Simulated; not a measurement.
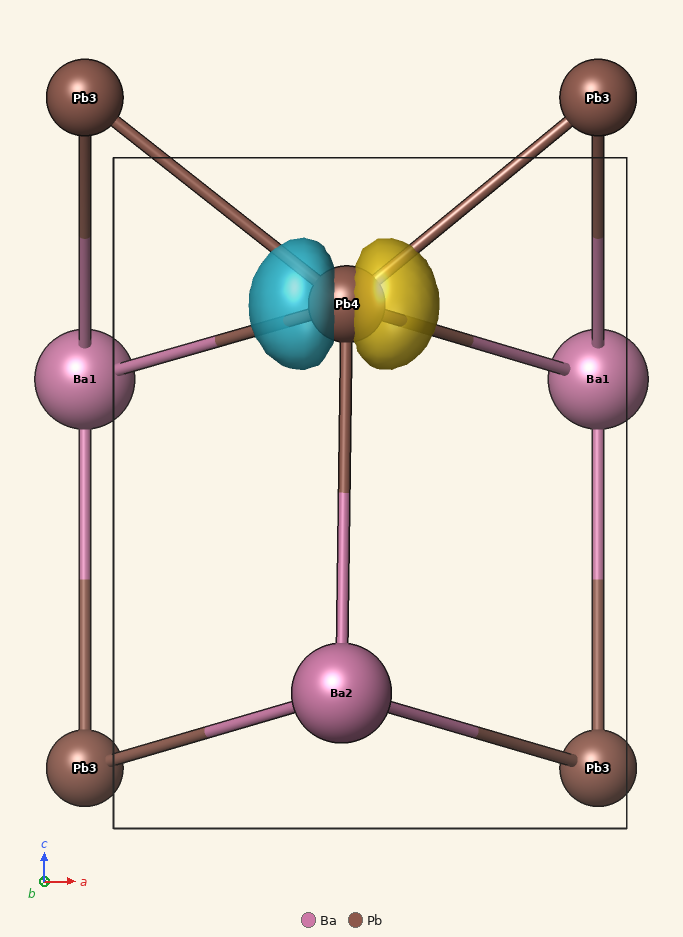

BaPb: one atom of the 4-atom cell (and its periodic copies) was moved a little. Density after less density before, yellow at +0.2 and cyan at −0.2 e/Å³, seen along the b axis; cell a = 4.89 Å, b = 5.39 Å, c = 6.94 Å, α = 112.85°, β = 90.00°, γ = 90.00°. The lobes lie largely inside the PAW sphere, where the density is a smoothed one.

Space group Cmcm. The cell comes from a database of computed structures, not from a measurement.

The calculation used DFT PBE, scalar-relativistic, plane waves, PAW.

> Which atom moved, and which way?

Pb4 moved towards the yellow lobe, to the right in the picture. In the run the shift was 0.05 Å along [1 0 0] in the axes of the cell drawn.

> How much does the computed force on the atom change?

The force on it changes by 0.20 eV/Å along the move, against it: a stiffness of about 4 eV/Å² for this sublattice shift.

Of two timed runs behind this (inputs of 4 atoms), the shorter took 1.8 min of wall time and the longer 2.6 min, on one thread of Arm Neoverse N1. The hosts were shared, so the times are rough. The program was a development build.
